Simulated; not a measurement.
# RuN: what the fields show

Input file:

```
crystal:
  lattice:
    - [0.0, 2.2735995991, 2.2735995991]
    - [2.2735995991, 0.0, 2.2735995991]
    - [2.2735995991, 2.2735995991, 0.0]
  atoms:
    - { symbol: Ru, position: [0.0, 0.0, 0.0] }
    - { symbol: "N", position: [0.75, 0.75, 0.75] }
basis:
  ecutwfc: 420
kpoints:
  mp_grid: { grid: [16, 16, 16] }
  band_path:
    path:
      - [[0.0, 0.0, 0.0], [-0.5, -0.5, 0.0], [-0.375, -0.375, 0.25]]
      - [[-0.375, 0.0, 0.375], [0.0, 0.0, 0.0], [0.0, 0.0, 0.5], [-0.5, -0.25, 0.25], [-0.5, -0.5, 0.0]]
    npoints: 14
hamiltonian:
  xc: pbe
scf:
  occupations: { method: gaussian, width: 0.1 }
  n_extra_bands: 6
output:
  forces: true
  stress: true
  eigenvalues: true
  populations: true
  dos: { projected: true, de: 0.02, nscf_kmesh: { grid: [24, 24, 24] } }
  bader: true
  write_density: true
  write_potential: true
  elf: true
  volumetric_format: npy
```

Launched as:

```sh
dft run input.yaml --threads 1 --pin off --max-ram 2560MiB --backend cpu --events-out ev --progress --plain --runs-dir out
```

Below, planes, directions and counts refer to the conventional cell (a = 4.55 Å, b = 4.55 Å, c = 4.55 Å, α = 90.00°, β = 90.00°, γ = 90.00°).

Space group F-43m; a cell that goes back to a database of computed crystals (as listed there, or changed since), not necessarily the ambient phase; computed without spin polarisation.

Theory: DFT PBE, scalar-relativistic, plane waves, PAW.

Core electrons are frozen (PAW), and the valence fields are smoothed inside the atomic spheres.

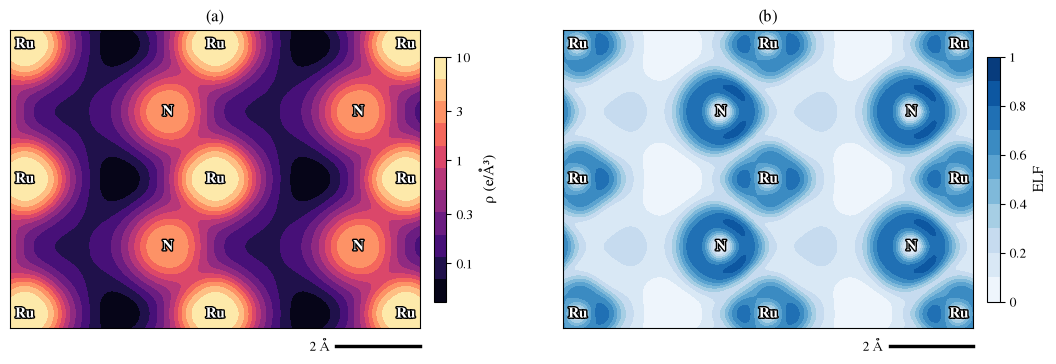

Figure 1. (a) valence pseudo-density; (b) ELF on the (011) plane of the conventional cell.

**Describe what can be read from this map.**

- Atoms in the plane: Ru and N.
- Ru–N (1.97 Å): the density is about 1 e/Å³ at the midpoint; the ELF peaks at about 0.85 in the valence shell of N, 0.6 Å from its nucleus, and is about 0.30 at the midpoint.
- Between the atoms the lowest density in this plane is 0.04 e/Å³.
- The features right at Ru lie inside the PAW spheres, where the map follows smoothed inner orbitals and isn't to be read closely.

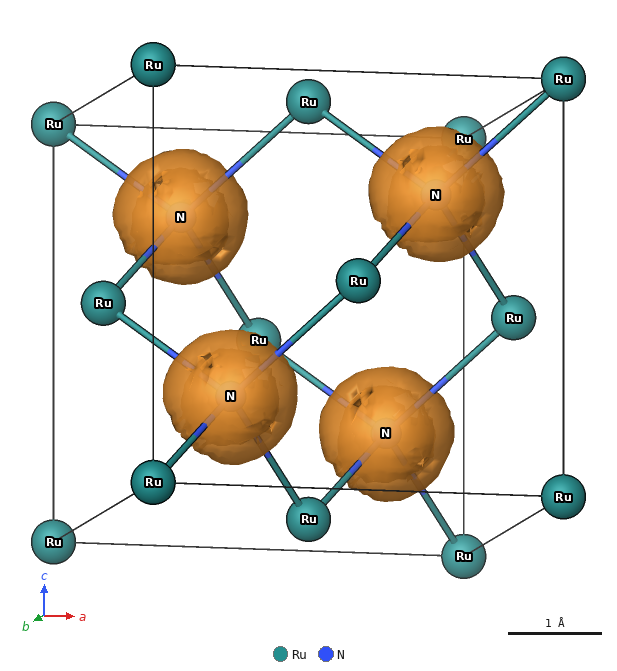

Figure 2. Isosurface of the electron localisation function at 0.75 (orange), seen at an oblique angle. Only the valence region is drawn (cores and ρ < 0.01 e/Å³ removed). Sticks mark near contacts.

**What do the ELF domains correspond to?**

The ELF exceeds this value in four regions wrapped around N (the valence shell of each), counted in one cell of 8 atoms. Any copies at cell faces, edges or corners count once.

**How much charge does the calculation move between the atoms?**

Electrons move from Ru towards N. Bader charges: Ru +0.98 and N −0.98 e.

**Metal or insulator at this level of theory?**

It has no gap at the Fermi level in this calculation; for some compounds with open d or f shells that is a failure of the functional, or of the magnetic order tried, and not a property.

The PBE single point behind this (2 atoms in its input) took 37 s on one thread of Arm Neoverse V1. The host was shared with other jobs. The program was a development build.
